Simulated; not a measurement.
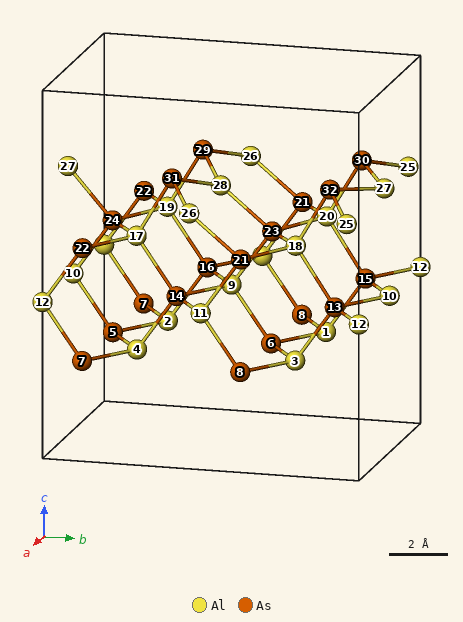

Figure 1. The input geometry (ball-and-stick view of the cell of the calculation, with the vacuum cut short, seen slightly off an axis; atoms are numbered from 1 in the order of the input). An atom can appear more than once, as a periodic image. Near neighbours in the periodic cell (some may lie outside the picture): Al has 3 As at 2.41 to 2.48 Å; As has 3 Al at 2.42 to 2.50 Å; Al has 4 As at 2.45 to 2.56 Å; As has 4 Al at 2.41 to 2.56 Å.

## Run report: AlAs, single-point calculation (part 1 of 2)

AlAs (slab, 32 atoms in the cell), computed with DFT PBE, scalar-relativistic, plane waves, PAW, no spin polarisation.

The structure derives from an entry of the Crystallography Open Database. It belongs to a series of runs on one base structure; here: the slab at its places in the relaxed adsorbed structure. Figures and captions count atoms from 1; the log counts them from 0 in places.

**What the program printed**
```
Engine: dft, aarch64-unknown-linux-gnu
Pseudopotentials: kind: paw
Pseudopotential: Al, paw, valence charge 3, recommended cutoff 420 eV (normal), Al.paw
Pseudopotential: As, paw, valence charge 15, recommended cutoff 420 eV (normal), As.paw
Functional definition: PBE
  parameter kappa = 0.804
  parameter beta = 0.06672455060314922
  exchange = pbe_x(kappa = kappa, mu = beta*pi^2/3)
  correlation = pbe_c(beta = beta)
Crystal: 32 atoms, lattice volume = 2540.924 Å³
Basis set: ecut = 420 eV, 49731 PW (Γ), exchange–correlation on 120×160×384 points (8 copies of the dense FFT grid, shifted against one another)
Bands: 176, of which v1, the nominal top of the filled ones, is band 144 counted from 1 (143 counted from 0)
Symmetry: 1 space group operations
Space group: P1 (ITA 1), of the structure as read, at distance tolerance 1.4e-4 Å
k-points: 4
Non-local potential: Al, projectors of the file, l = 0: 2, l = 1: 2, l = 2: 1
Non-local potential: As, projectors of the file, l = 0: 2, l = 1: 2, l = 2: 3, l = 3: 1
PAW form: soft (Blöchl's): semilocal exchange-correlation on the pseudo side does not see the compensation charge
PAW one-centre angular grid: Al, 110 points (default); XC on 64 Gauss nodes
PAW one-centre angular grid: As, 590 points (default); XC on 64 Gauss nodes
Initial density: superposition of atomic densities (neutral atoms: chi_scale 0, normalization atom), corrected by the library's trained network
Initial wavefunctions: pseudopotential atomic-orbital guess
Functional: x = pbe(κ = 0.804, μ = 0.2195149727645171), c = pbe(β = 0.06672455060314922)
SCF iter   1: F=—  HF=-86302.261018 eV  |F-HF|=—  |Δ(HF+E_count)|=         —  Δρ=1.29e-3  dr2=1.56e-1  ethr=1.77e-3  p=-0.034 e·Å  D=-2.42e-3 V/Å  ΔV_dip=0.07 eV  dr2_dipole=2.22e-2  V_vac-E_F(+/−)=4.56/4.50 eV  ⟨swp⟩=7.0  Hψ=2910  notcnv=0  defer=13
efield: sawtooth ramp at fractional position 0.8871 (placed from the atoms, in the widest stretch of the axis that holds none; the zero of the levels goes with the place), width 0.0400; the density the first Hamiltonian is built on has a dipole p = -0.034 e·Å; the dipole correction subtracts the counter field D = -2.42e-3 V/Å, which shifts the + side's vacuum level by +0.07 eV against the − side's; the planar-averaged density in the ramp window peaks in size at 5.7e-7 e/Å³
preconditioner: auto → Resta (q_TF=auto, 1.898 Å⁻¹)  ε∞=2.2  [insulator: Δε(μ)=0.890 eV  Ē_g=7.526 eV  σ=0.050 eV  W_gap=1.00  n_scr=298 (ndim 8)  ℏωp=8.3 eV  f_vac=0.645  D(μ)=0.00/eV (n_scr^D=0)  ε∞_Penn≈2.2  vacuum switching on, ρ_ref=4.1e-3 e/Å³]
SCF iter   2: F=—  HF=-86302.264900 eV  |F-HF|=—  |Δ(HF+E_count)|=   3.88e-3  Δρ=8.12e-4  dr2=1.55e-1  ethr=5.40e-5  p=-0.219 e·Å  D=-1.56e-2 V/Å  ΔV_dip=0.43 eV  dr2_dipole=5.21e-2  V_vac-E_F(+/−)=4.76/4.33 eV  ⟨swp⟩=2.8  Hψ=1055  notcnv=0  defer=102
SCF iter   3: F=—  HF=-86302.255924 eV  |F-HF|=—  |Δ(HF+E_count)|=   8.98e-3  Δρ=5.17e-4  dr2=6.23e-2  ethr=5.38e-5  p=-0.051 e·Å  D=-3.66e-3 V/Å  ΔV_dip=0.10 eV  dr2_dipole=2.13e-2  V_vac-E_F(+/−)=4.53/4.43 eV  ⟨swp⟩=2.0  Hψ=765  notcnv=0  defer=102
SCF iter   4: F=—  HF=-86302.252187 eV  |F-HF|=—  |Δ(HF+E_count)|=   3.74e-3  Δρ=2.71e-4  dr2=8.71e-3  ethr=2.16e-5  p=-0.099 e·Å  D=-7.05e-3 V/Å  ΔV_dip=0.19 eV  dr2_dipole=1.99e-3  V_vac-E_F(+/−)=4.57/4.38 eV  ⟨swp⟩=2.0  Hψ=702  notcnv=0  defer=102
SCF iter   5: F=—  HF=-86302.252294 eV  |F-HF|=—  |Δ(HF+E_count)|=   1.06e-4  Δρ=1.02e-4  dr2=7.93e-4  ethr=3.02e-6  p=-0.117 e·Å  D=-8.35e-3 V/Å  ΔV_dip=0.23 eV  dr2_dipole=1.30e-4  V_vac-E_F(+/−)=4.59/4.36 eV  ⟨swp⟩=2.0  Hψ=756  notcnv=0  defer=102
SCF iter   6: F=—  HF=-86302.252488 eV  |F-HF|=—  |Δ(HF+E_count)|=   1.95e-4  Δρ=3.18e-5  dr2=5.94e-5  ethr=2.75e-7  p=-0.123 e·Å  D=-8.77e-3 V/Å  ΔV_dip=0.24 eV  dr2_dipole=1.17e-6  V_vac-E_F(+/−)=4.59/4.35 eV  ⟨swp⟩=2.0  Hψ=856  notcnv=0  defer=102
SCF iter   7: F=—  HF=-86302.253009 eV  |F-HF|=—  |Δ(HF+E_count)|=   5.20e-4  Δρ=1.15e-5  dr2=5.02e-6  ethr=2.06e-8  p=-0.124 e·Å  D=-8.81e-3 V/Å  ΔV_dip=0.24 eV  dr2_dipole=3.85e-8  V_vac-E_F(+/−)=4.59/4.35 eV  ⟨swp⟩=2.0  Hψ=888  notcnv=0  defer=103
SCF iter   8: F=—  HF=-86302.253016 eV  |F-HF|=—  |Δ(HF+E_count)|=   6.83e-6  Δρ=4.52e-6  dr2=2.67e-6  ethr=1.74e-9  p=-0.124 e·Å  D=-8.82e-3 V/Å  ΔV_dip=0.24 eV  dr2_dipole=1.54e-10  V_vac-E_F(+/−)=4.59/4.35 eV  ⟨swp⟩=2.0  Hψ=1105  notcnv=0  defer=103
SCF iter   9: F=—  HF=-86302.253016 eV  |F-HF|=—  |Δ(HF+E_count)|=   2.67e-7  Δρ=1.82e-6  dr2=2.16e-7  ethr=9.28e-10  p=-0.124 e·Å  D=-8.82e-3 V/Å  ΔV_dip=0.24 eV  dr2_dipole=4.23e-12  V_vac-E_F(+/−)=4.59/4.35 eV  ⟨swp⟩=2.0  Hψ=784  notcnv=0  defer=103
SCF iter  10: F=-86302.253016 eV  HF=-86302.253016 eV  |F-HF|=1.52e-8  |Δ(HF+E_count)|=   1.31e-7  Δρ=6.14e-7  dr2=1.22e-8  ethr=3.47e-11  p=-0.124 e·Å  D=-8.82e-3 V/Å  ΔV_dip=0.24 eV  dr2_dipole=1.13e-10  V_vac-E_F(+/−)=4.59/4.35 eV  ⟨swp⟩=17.5  Hψ=3788  notcnv=0
SCF 1 converged in 10 iterations: F = -86302.253016 eV  dr2 = 1.22e-8
  greatest PAW one-centre occupation: 0.999 electrons in one spin orbital (limit 2), on the As atom at site 28 (counted from 0), in its partial waves of l = 2
```

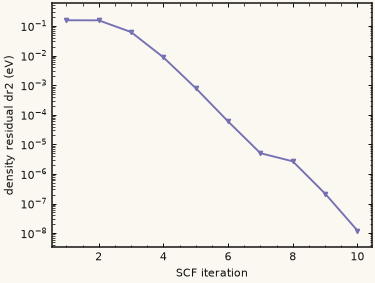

Figure 2. Convergence of the self-consistent field: density residual dr2 against the SCF iteration. The residual falls at every step.

```
SCF converged after 10 iterations
Free energy (F): -86302.253016 eV
Harris-Foulkes:  -86302.253016 eV  (|F-HF|=1.52e-8)
Internal energy: -86302.253016 eV  (E = F + TS)
E sigma→0 (E₀):  -86302.253016 eV
Fermi energy:    -1.203122 eV
Dipole field:    D = -0.008827 V/Å  (p = -0.123953 e·Å, saw-weighted, corrected)
Work function:   Φ+ = 4.5883 eV   Φ− = 4.3466 eV
Levels:          The Fermi level and band energies are counted from a zero that moves with the ramp; work functions are not
--- Per-component energies (eV) ---
  E_band       = -6534.596874
  E_kinetic    = 1986.805862
  E_local      = -218949.821973  (includes V_loc(G=0)·N_el)
  E_nonlocal   = -10561.850524
  E_hartree    = 109523.006837
  E_xc         = -1883.753442
  E_vxc        = -1704.848365  (∫ρ·V_xc dr)
  E_paw        = -36842.722856  (= ΣΔE_a)
  E_vpaw       = 3649.319279  (= ΣTr[D̂ρ^β])
  E_aug_tail   = 0.000101  (compensation charges beyond the density's cutoff)
  E_efield     = 0.000547  (sawtooth field / dipole correction)
  E_vefield    = -0.206304  (∫n·V_field dr)
  E_ewald      = 70426.082432
  E_smearing   = -0.000000  (= −TS)
  E_closure    = -0.000000  (closes the sum)
  Σ components = -86302.253016   (vs F -86302.253016, Δ=0.00e0)
--- Forces (eV/Å), atoms counted from 1 ---
  atom   1  Al    -0.00204382    -1.12998624     1.42308279
  atom   2  Al    -0.03435309    -1.10192997     1.38035762
  atom   3  Al     0.00031810    -1.13170706     1.41532058
  atom   4  Al     0.03608057    -1.09826353     1.37178036
  atom   5  As     0.00132847     0.40314658    -1.12388936
  atom   6  As     0.00156875     0.38887849    -1.22052453
  atom   7  As    -0.00157669     0.41379341    -1.20326837
  atom   8  As    -0.00267970     0.37787749    -1.19754505
  atom   9  Al    -0.01164433     0.43040579     0.05519661
  atom  10  Al    -0.01488272     0.13682051    -0.04032077
  atom  11  Al     0.01130243     0.42814973     0.03246056
  atom  12  Al     0.00947425     0.37520546     0.11974773
  atom  13  As     0.00680819     0.35667266    -0.27090896
  atom  14  As     0.00255935     0.36817363    -0.31194161
  atom  15  As    -0.01625321     0.34197586    -0.22946167
  atom  16  As     0.00270496     0.34034869    -0.26926459
  atom  17  Al     0.07119377     0.14980709     0.20583169
  atom  18  Al    -0.10758010    -0.05244450    -0.20279749
  atom  19  Al    -0.07297984     0.11370553     0.13004417
  atom  20  Al     0.06130409    -0.02249348    -0.15371086
  atom  21  As     0.04133852     0.18662448     0.06369347
  atom  22  As    -0.00558798    -0.06309522    -0.03843503
  atom  23  As    -0.01343378     0.06898004    -0.00941437
  atom  24  As    -0.00067404     0.14459100     0.32697487
  atom  25  Al     0.05837397     0.14218287    -0.03989101
  atom  26  Al    -0.10513579    -0.11128026     0.04092083
  atom  27  Al    -0.08789275    -0.59484317    -0.80464741
  atom  28  Al     0.05848835    -0.10874725     0.07605989
  atom  29  As     0.03190498    -0.04920295    -0.05845192
  atom  30  As     0.04320169     0.09699978     0.24889351
  atom  31  As     0.11286040     0.01806986    -0.11027710
  atom  32  As    -0.07409407     0.18148907     0.39443600
  max |Σ_I F_I| component: 9.56e-5 eV/Å
--- Band table (eV) ---
  k-point 0: bands = ["-36.2731", "-36.2688", "-36.2685", "-36.2657", "-36.2639", "-36.2595", "-36.2588", "-36.2551", "-36.2533", "-36.2478", "-36.2472", "-36.2439", "-36.2431", "-36.2426", "-36.2423", "-36.2377", "-36.2371", "-36.2343", "-36.2259", "-36.2253", "-36.2197", "-36.2191", "-36.2166", "-36.2109", "-36.2106", "-36.2028", "-36.2022", "-36.1970", "-36.1916", "-36.1914", "-36.1900", "-36.1875", "-36.1856", "-36.1820", "-36.1750", "-36.1743", "-36.1740", "-36.1676", "-36.1603", "-36.1532",
      "-35.9360", "-35.9281", "-35.9239", "-35.9152", "-35.9094", "-35.8957", "-35.8905", "-35.8888", "-35.8837", "-35.8789", "-35.8741", "-35.8690", "-35.8686", "-35.8604", "-35.8574", "-35.8530", "-35.8443", "-35.8401", "-35.8321", "-35.8245", "-35.7957", "-35.7908", "-35.7542", "-35.7497", "-35.7339", "-35.7326", "-35.7318", "-35.7278", "-35.7275", "-35.7094", "-35.6976", "-35.6867", "-35.6642", "-35.6641", "-35.6627", "-35.6489", "-35.6394", "-35.6391", "-35.6258", "-35.6253",
      "-13.1383", "-12.5242", "-12.4760", "-12.3055", "-12.0286", "-11.9590", "-11.9517", "-11.9386", "-11.8637", "-11.6744", "-11.5855", "-11.3618", "-11.3456", "-11.2978", "-11.1008", "-11.0458", "-7.1568", "-6.8577", "-6.8411", "-6.7228", "-6.6789", "-6.6259", "-6.5293", "-6.4510", "-6.3533", "-6.2274", "-6.1664", "-6.0615", "-5.3576", "-5.1213", "-4.8430", "-4.6167", "-4.4740", "-4.4236", "-4.2676", "-4.1465", "-4.0227", "-3.8809", "-3.8332", "-3.6993",
      "-3.6200", "-3.5849", "-3.4271", "-3.2754", "-3.2637", "-3.0594", "-3.0386", "-2.9522", "-2.8965", "-2.8660", "-2.8260", "-2.8179", "-2.5914", "-2.5002", "-2.4750", "-2.4182", "-2.3207", "-2.2928", "-2.1286", "-1.9429", "-1.8497", "-1.8124", "-1.7795", "-1.7657", "-0.7716", "-0.6895", "-0.6792", "-0.6398", "-0.5491", "-0.0409", "0.1090", "0.3637", "0.6541", "0.7430", "0.8591", "0.9974", "1.1347", "1.2228", "1.2660", "1.4238",
      "1.4622", "1.4843", "1.7763", "1.8385", "1.8555", "1.9206", "2.1138", "2.2473", "2.3330", "2.4142", "2.6527", "2.6787", "2.7157", "2.8035", "2.8188", "2.8333"]
```

Cost: the PBE single point behind this (32 atoms in its input) took 48 s of wall time on 4 threads of Arm Neoverse V2, with a peak memory of 7.9 GiB. Launch command: `dft run input.yaml --threads 4 --pin off --max-ram 10240MiB --backend cpu --events-out ev --progress --plain --runs-dir out`. The host was shared with other jobs. The program was a development build.
